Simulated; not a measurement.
Rh

Input

```
crystal:
  lattice:
    - [2.7081750602, 0.0, 0.0]
    - [-1.3540875301, 2.3453484, 0.0]
    - [1.3540875301, 0.7817828, 2.2112156772]
  atoms:
    - { symbol: Rh, position: [0.0, 0.0, 0.0] }
basis:
  ecutwfc: 420
kpoints:
  mp_grid: { grid: [15, 15, 15] }
hamiltonian:
  xc: pbe
scf:
  occupations: { method: gaussian, width: 0.1 }
output:
  forces: true
  stress: true
  eigenvalues: true
  write_density: true
  write_potential: true
  elf: true
  volumetric_format: npy
```

Run with:

```sh
dft run input.yaml --threads 4 --pin off --max-ram 8192MiB --backend cpu --events-out ev --progress --plain --runs-dir out
```

Below, planes, directions and counts refer to the conventional cell (a = 3.83 Å, b = 3.83 Å, c = 3.83 Å, α = 90.00°, β = 90.00°, γ = 90.00°).

Space group Fm-3m; a cell that goes back to a database of computed crystals (as listed there, or changed since), not necessarily the ambient phase; computed without spin polarisation.

Computed with DFT PBE, scalar-relativistic, plane waves, PAW.

What can the converged valence pseudo-density and electron localisation function tell about the bonding?

Rh–Rh (2.71 Å): ρ is about 0.36 e/Å³ halfway; the ELF is about 0.25 at the midpoint; no shared electron pair shows on this line.

Does the calculation give a band gap?

It is gapless in this calculation (a metal or semimetal).

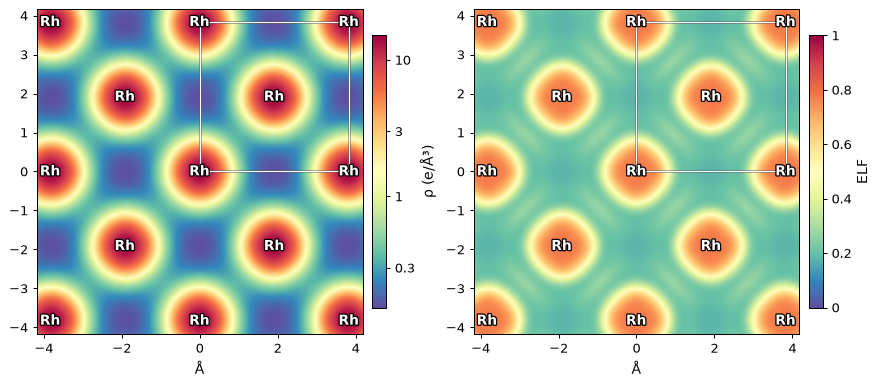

Computed valence pseudo-density and electron localisation function on the (001) plane of the conventional cell, in this order. 

In a PAW calculation such maps are meaningful between the atoms, not at the nuclei.

Run time: the PBE single point behind this needed 1.3 s of wall time on 4 threads of Intel Xeon Platinum 8259CL (Skylake/Cascade Lake), with a peak memory of 0.35 GiB. The host was shared, so the time is rough. The program was a development build.
